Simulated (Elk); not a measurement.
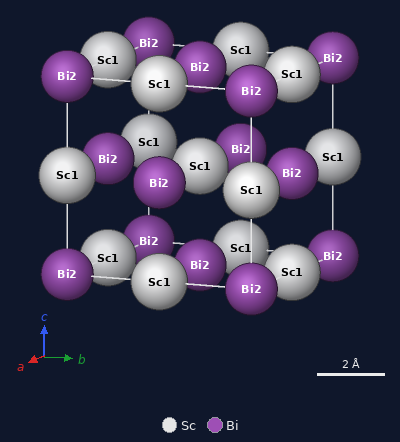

**Figure 1.** The structure as given in the input (spheres-only view of the cell 4 times as large as that of the calculation, set on its symmetry axes, seen slightly off an axis; atoms are numbered from 1 in the order of the input). An atom can appear more than once, as a periodic image.

# Density-of-states calculation of ScBi

ScBi (Fm-3m, 2 atoms in the cell), computed with DFT, LDA (Perdew-Wang), all-electron APW+lo, Dirac cores, scalar-relativistic bands, no spin polarisation (Elk 11.2.3 (patched build)).

The structure derives from a Materials Project entry.

Standard output
```
┌─────────────────────────────────┐
│ Elk code version 11.2.3 started │
└─────────────────────────────────┘

┌──────────────────┐
│ Current task : 0 │
└──────────────────┘

Info(findsymcrys): atomic basis shift (lattice) :
  0.5000000000      0.5000000000      0.5000000000
See GEOMETRY.OUT for new atomic positions

Warning(gndstate): core states of species 2 leak from the muffin-tin :   0.4068444677E-03

┌───────────────────┐
│ Current task : 10 │
└───────────────────┘

Info(writedos):
 Total density of states written to TDOS.OUT

 Partial density of states written to PDOS_Sss_Aaaaa.OUT
 for all species and atoms

 Spin-quantisation axis :    0.000000000       0.000000000       1.000000000

 Eigenvalues of a random matrix symmetrised with the site
 symmetries in the Yₗₘ basis written to ELMIREP.OUT for all
 species and atoms. Degenerate eigenvalues correspond to
 irreducible representations of each site symmetry group

 Interstitial density of states written to IDOS.OUT

 Fermi energy is at zero in plots

 DOS units are states/Hartree/unit cell

┌──────────────────┐
│ Elk code stopped │
└──────────────────┘
```

INFO.OUT (set-up, first and last loops)
```
┌─────────────────────────┐
│ Elk code version 11.2.3 │
└─────────────────────────┘

All units are atomic (Hartree, Bohr, etc.)

┌─────────────────────────────────────────────────┐
│ Ground-state run starting from atomic densities │
└─────────────────────────────────────────────────┘

Lattice vectors :
   0.000000000       5.692038991       5.692038991
   5.692038991       0.000000000       5.692038991
   5.692038991       5.692038991       0.000000000

Reciprocal lattice vectors :
 -0.5519274654      0.5519274654      0.5519274654
  0.5519274654     -0.5519274654      0.5519274654
  0.5519274654      0.5519274654     -0.5519274654

Unit cell volume      :    368.8362475
Brillouin zone volume :   0.6725212479

Muffin-tin inner radius fraction :   0.1000000000E-01

Nuclei treated as point charges

Species : 1 (Sc)
 parameters loaded from : Sc.in
 name : scandium
 nuclear charge    :   -21.00000000
 electronic charge :    21.00000000
 atomic mass :    81949.61073
 muffin-tin radius :    2.490000000
 number of radial points in muffin-tin :    749
 inner part over the whole radius :   0.9957243621E-02
 number on inner part of muffin-tin    :    533
 approximate nuclear radius :   0.6711386133E-04
 number of mesh points to nuclear radius :    256
 atomic positions (lattice), magnetic fields (Cartesian) :
  1 :   0.00000000  0.00000000  0.00000000    0.00000000  0.00000000  0.00000000

Species : 2 (Bi)
 parameters loaded from : Bi.in
 name : bismuth
 nuclear charge    :   -83.00000000
 electronic charge :    83.00000000
 atomic mass :    380947.9285
 muffin-tin radius :    2.910000000
 number of radial points in muffin-tin :   1049
 inner part over the whole radius :   0.9869779406E-02
 number on inner part of muffin-tin    :    761
 approximate nuclear radius :   0.1052171418E-03
 number of mesh points to nuclear radius :    411
 atomic positions (lattice), magnetic fields (Cartesian) :
  1 :   0.50000000  0.50000000  0.50000000    0.00000000  0.00000000  0.00000000

Total number of atoms per unit cell :    2
Total muffin-tin volume :    167.8884707
 ratio of muffin-tin to unit cell volume :   0.4551843043

Spin treatment :
 spin-unpolarised

Number of Bravais lattice symmetries :   48
Number of crystal symmetries         :   48
Crystal has inversion symmetry
Real symmetric eigensolver will be used

k-point grid :      7     7     7
k-point offset :    0.000000000       0.000000000       0.000000000
k-point set is reduced with full crystal symmetry group
Total number of k-points :       20

Muffin-tin radius times maximum |G+k| :    7.000000000
 using average radius
Maximum |G+k| for APW functions       :    2.592592593
Maximum (1/2)|G+k|²                   :    3.360768176
Maximum |G| for potential and density :    12.00000000
Constant for pseudocharge density :    9
 order of it for each species :   16  16
 order of it for pair densities of each species (exact exchange by exxq0 0: 16) :    8  11
Radial integration step length :    4

G-vector grid sizes :     32    32    32
Number of G-vectors :    10849

Maximum angular momentum used for
 APW functions            :    8
 outer part of muffin-tin :    6
 inner part of muffin-tin :    3

Total nuclear charge    :   -104.0000000
Total core charge       :    78.00000000
Total valence charge    :    26.00000000
Total excess charge     :    0.000000000
Total electronic charge :    104.0000000

Effective Wigner radius, rₛ :   0.9460277637

Number of empty states         :     20
Total number of valence states :     34
Total number of core states    :     78

Third-order local-orbitals added for an l without core states : T
Total number of local-orbitals :     33

Exchange-correlation functional :      3     0     0
 Perdew-Wang/Ceperley-Alder, Phys. Rev. B 45, 13244 (1992)
 gradient requirement :    0
 local density approximation (LDA)

Smearing type :    3
 Fermi-Dirac
Smearing width :   0.3000000000E-02
Effective electronic temperature (K) :    947.3250744

Mixing type :    3
 Broyden mixing, J. Phys. A: Math. Gen. 17, L317 (1984)

Kohn-Sham potential initialised from atomic data

┌──────────────────────────────┐
│ Self-consistent loop started │
└──────────────────────────────┘

┌─────────────────┐
│ Loop number : 1 │
└─────────────────┘

Energies :
 Fermi                       :     0.11447265854987
 sum of occupied eigenvalues :     -13821.445217735
 electron kinetic            :      25990.967712924
 core electron kinetic       :      25787.294624309
 Coulomb                     :     -47899.573338814
 Coulomb potential           :     -39242.620583751
 nuclear-nuclear             :     -1642.9019504188
 electron-nuclear            :     -53297.593021571
 Hartree                     :      7040.9216331756
 Madelung                    :     -28278.263046938
 xc potential                :     -569.79234690800
 exchange                    :     -413.92631145178
 correlation                 :     -10.435705261603
 electron entropic           :    -0.33119352068486E-03
 total energy                :     -22332.967973797

Charges :
 core                        :    78.00000000
 valence                     :    26.00000000
 interstitial                :    2.974950020
 muffin-tins (core leakage)
  species : 1 (Sc)
   atom 1                    :    19.04942125     ( -0.7591752311E-06)
  species : 2 (Bi)
   atom 1                    :    81.97562873     (  0.4249967100E-03)
 total in muffin-tins        :    101.0250500
 total calculated charge     :    103.9993946
 total charge                :    104.0000000
 error                       :   0.6053694588E-03

┌─────────────────┐
│ Loop number : 2 │
└─────────────────┘

Energies :
 Fermi                       :     0.11527619531190
 sum of occupied eigenvalues :     -13821.384628693
 electron kinetic            :      25990.991113337
 core electron kinetic       :      25787.302998316
 Coulomb                     :     -47899.617695088
 Coulomb potential           :     -39242.649940131
 nuclear-nuclear             :     -1642.9019504188
 electron-nuclear            :     -53297.654629535
 Hartree                     :      7040.9388848665
 Madelung                    :     -28278.292725022
 xc potential                :     -569.72580189931
 exchange                    :     -413.92893316599
 correlation                 :     -10.435782105916
 electron entropic           :    -0.33417826960338E-03
 total energy                :     -22332.991631201

Charges :
 core                        :    78.00000000
 valence                     :    26.00000000
 interstitial                :    2.974240009
 muffin-tins (core leakage)
  species : 1 (Sc)
   atom 1                    :    19.05364730     ( -0.7591760465E-06)
  species : 2 (Bi)
   atom 1                    :    81.97211269     (  0.4248009886E-03)
 total in muffin-tins        :    101.0257600
 total calculated charge     :    103.9993948
 total charge                :    104.0000000
 error                       :   0.6052221194E-03

RMS change in Kohn-Sham potential (target) :   0.3846610024E-01 (  0.1000000000E-05)
Absolute change in total energy (target)   :   0.2365740392E-01 (  0.1000000000E-04)

[... loops left out ...]

┌──────────────────┐
│ Loop number : 16 │
└──────────────────┘

Energies :
 Fermi                       :     0.21605628992040
 sum of occupied eigenvalues :     -13812.592816679
 electron kinetic            :      25993.745235065
 core electron kinetic       :      25788.481496492
 Coulomb                     :     -47901.863555072
 Coulomb potential           :     -39242.892005845
 nuclear-nuclear             :     -1642.9019504188
 electron-nuclear            :     -53302.013547475
 Hartree                     :      7043.0519428220
 Madelung                    :     -28280.417552149
 xc potential                :     -563.44604589899
 exchange                    :     -414.05288491932
 correlation                 :     -10.439315153227
 electron entropic           :    -0.41018405360932E-03
 total energy                :     -22332.610930263

Charges :
 core                        :    78.00000000
 valence                     :    26.00000000
 interstitial                :    2.941779892
 muffin-tins (core leakage)
  species : 1 (Sc)
   atom 1                    :    19.19820401     ( -0.7592046725E-06)
  species : 2 (Bi)
   atom 1                    :    81.86001610     (  0.4068444764E-03)
 total in muffin-tins        :    101.0582201
 total calculated charge     :    103.9994154
 total charge                :    104.0000000
 error                       :   0.5846492909E-03

RMS change in Kohn-Sham potential (target) :   0.2078324431E-07 (  0.1000000000E-05)
Absolute change in total energy (target)   :   0.2497861715E-05 (  0.1000000000E-04)

Convergence targets achieved

┌──────────────────┐
│ Loop number : 17 │
└──────────────────┘

Energies :
 Fermi                       :     0.21605629608368
 sum of occupied eigenvalues :     -13812.592816637
 electron kinetic            :      25993.745234827
 core electron kinetic       :      25788.481496111
 Coulomb                     :     -47901.863555186
 Coulomb potential           :     -39242.892005971
 nuclear-nuclear             :     -1642.9019504188
 electron-nuclear            :     -53302.013547766
 Hartree                     :      7043.0519429987
 Madelung                    :     -28280.417552200
 xc potential                :     -563.44604549303
 exchange                    :     -414.05288491951
 correlation                 :     -10.439315153175
 electron entropic           :    -0.41018402964871E-03
 total energy                :     -22332.610930615

Charges :
 core                        :    78.00000000
 valence                     :    26.00000000
 interstitial                :    2.941779899
 muffin-tins (core leakage)
  species : 1 (Sc)
   atom 1                    :    19.19820399     ( -0.7592049247E-06)
  species : 2 (Bi)
   atom 1                    :    81.86001611     (  0.4068444677E-03)
 total in muffin-tins        :    101.0582201
 total calculated charge     :    103.9994154
 total charge                :    104.0000000
 error                       :   0.5846492699E-03

┌──────────────────────────────┐
│ Self-consistent loop stopped │
└──────────────────────────────┘

Warning : core states of species 2 leak from the muffin-tin :   0.4068444677E-03

Wrote STATE.OUT
```

File EVALCORE.OUT
```
Species :    1 (Sc), atom :    1
 n =  1, l =  0, k =  1 :   -160.7315570
 n =  2, l =  0, k =  1 :   -16.98031752
 n =  2, l =  1, k =  1 :   -13.97273886
 n =  2, l =  1, k =  2 :   -13.80261398

Species :    2 (Bi), atom :    1
 n =  1, l =  0, k =  1 :   -3323.660781
 n =  2, l =  0, k =  1 :   -596.3544361
 n =  2, l =  1, k =  1 :   -573.0500651
 n =  2, l =  1, k =  2 :   -487.8733346
 n =  3, l =  0, k =  1 :   -143.6110509
 n =  3, l =  1, k =  1 :   -133.0717549
 n =  3, l =  1, k =  2 :   -114.0035221
 n =  3, l =  2, k =  2 :   -96.70155680
 n =  3, l =  2, k =  3 :   -92.65673183
 n =  4, l =  0, k =  1 :   -32.61706317
 n =  4, l =  1, k =  1 :   -28.03775234
 n =  4, l =  1, k =  2 :   -23.32896298
 n =  4, l =  2, k =  2 :   -15.87350288
 n =  4, l =  2, k =  3 :   -14.99473539
 n =  4, l =  3, k =  3 :   -5.307600195
 n =  4, l =  3, k =  4 :   -5.105644426
 n =  5, l =  0, k =  1 :   -5.382271755
 n =  5, l =  1, k =  1 :   -3.789014631
 n =  5, l =  1, k =  2 :   -2.873786993
```

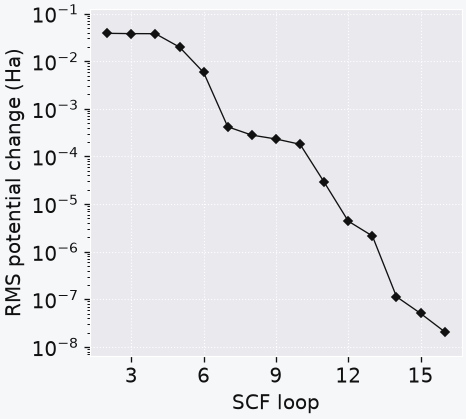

**Figure 2.** Convergence of the self-consistent field: RMS potential change against the SCF loop. The residual falls at every step.

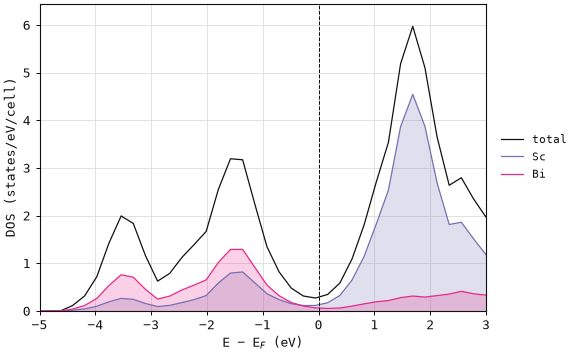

**Figure 3.** Density of states (resolved by atom and angular momentum inside the muffin-tin spheres), with energies from the Fermi level.

This output came from the following input.

The input (elk.in)
```
tasks
  0
  10

xctype
  3

rgkmax
  7.0

gmaxvr
  12.0

lmaxapw
  8

lmaxo
  6

lmaxi
  3

nrmtscf
  1.5

nempty
  10

epspot
  1e-06

epsengy
  1e-05

maxscl
  120

lradstp
  4

swidth
  0.003

sppath
  './'

avec
  0.00000000000 5.69203899136 5.69203899136
  5.69203899136 0.00000000000 5.69203899136
  5.69203899136 5.69203899136 0.00000000000

atoms
  2
  'Sc.in'
  1
  0.500000000000 0.500000000000 0.500000000000   0.000 0.000 0.000
  'Bi.in'
  1
  0.000000000000 0.000000000000 0.000000000000   0.000 0.000 0.000

ngridk
  7 7 7

wplot
  150 100 1
  -0.45 0.75
```

Launch command:
```bash
OMP_NUM_THREADS=1 elk
```

Results in brief

```csv
quantity,value
outcome,converged
space group (tolerance 0.01 Å),Fm-3m (225)
total energy,−22332.610931 hartree
Fermi energy,0.216056 hartree
hardware,"1 thread of Arm Neoverse V1, 24 GiB of memory available, shared host"
wall time,13 s
peak memory,0.05 GiB
```

Remarks

The program warns: core states of species 2 leak from the muffin-tin. Spin–orbit coupling is left out, which matters for Bi.
